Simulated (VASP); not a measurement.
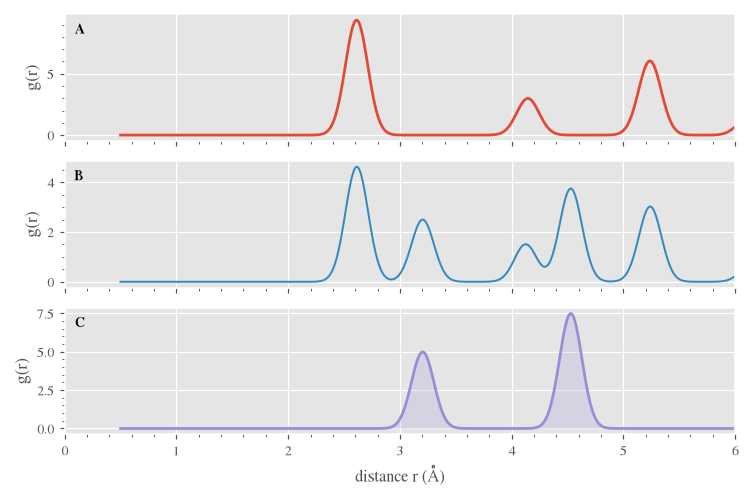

Partial pair correlation functions g(r) computed from the static structure of Si2W, each distance broadened by a Gaussian of σ = 0.10 Å. Structure used: an entry of the Crystallography Open Database, as set up for an electronic-structure calculation.

Space group I4/mmm (No. 139). a = 3.214 Å, b = 3.214 Å, c = 7.830 Å, α = 90.00°, β = 90.00°, γ = 90.00°
```tsv
atom	site	symmetry	x	y	z
W	2a	4/mmm	0.0000	0.0000	0.0000
Si	4e	4mm	0.5000	0.5000	0.1653
```

### The panels are unlabelled. Name the pair for each.

panel A is W–Si (first distance 2.62 Å); panel B is Si–Si (first distance 2.59 Å); panel C is W–W (first distance 3.21 Å).

### Give the first two coordination shells of each pair (distances closer than 0.12 Å counted as one shell; neighbours averaged over all atoms of the first element).

| pair | first shell (Å) | neighbours in it | second shell (Å) | neighbours in the second |
| --- | --- | --- | --- | --- |
| W–Si | 2.62 | 10 Si per W | 4.15 | 8 |
| Si–Si | 2.59–2.63 | 5 Si per Si | 3.21 | 4 |
| W–W | 3.21 | 4 W per W | 4.53–4.54 | 12 |

The PBE single point behind this (3 atoms in its input) needed 5.3 min (wall time) on one MPI rank of AMD EPYC 7R43 (Zen 3). Launch command: `mpirun -np 1 vasp_std > vasp.out`. The host was shared with other jobs, which can slow a run.
